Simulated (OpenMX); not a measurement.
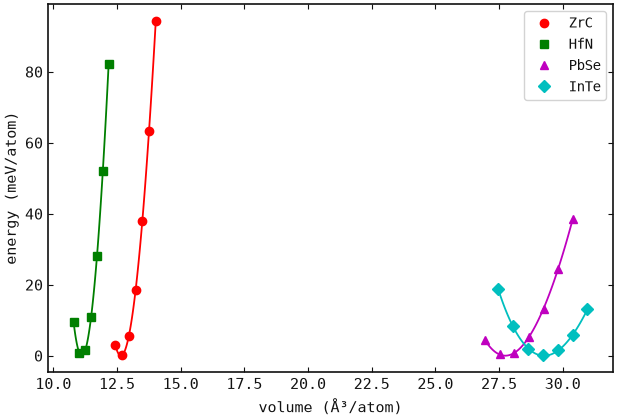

**Figure.** Energy against volume, with one curve for each compound, for HfN, InTe, PbSe and ZrC (all in space group Fm-3m (No. 225)).

Settings that differ: ZrC: k mesh 11×11×11; HfN: k mesh 11×11×11; PbSe: k mesh 9×9×9; InTe: k mesh 9×9×9.

The fitted equilibrium volumes, smallest first, are HfN 11.117, ZrC 12.652, PbSe 27.745, InTe 29.268 Å³/atom. The fitted bulk moduli, smallest first, are InTe 47.5, PbSe 57.8, ZrC 242.3, HfN 308.2 GPa.

Method: DFT in numerical atomic orbitals with pseudopotentials, no spin polarisation; energies at scaled volumes of the given cell, shape and fractions fixed, counted from the fit's minimum, third-order Birch-Murnaghan fit (OpenMX 3.8.5). Level: LDA.

```csv
setting,value
occupations,Fermi–Dirac
smearing width,0.05 eV
potentials,OpenMX 2013 LDA set
```

Caveats: few d functions beyond semicore (PbSe, InTe); spin-orbit coupling left out, heavy elements (PbSe).

Run times: 28 of the runs behind this (LDA single point; inputs of 2 atoms) took 79 s to 2.5 min of wall time each (median 2 min), on one thread of Arm Neoverse V1 or Intel Xeon 6975P-C (Granite Rapids). Launch command of the longest: `openmx ZrC.dat -nt 1 > ZrC.std`. The hosts were shared, so the times are rough.
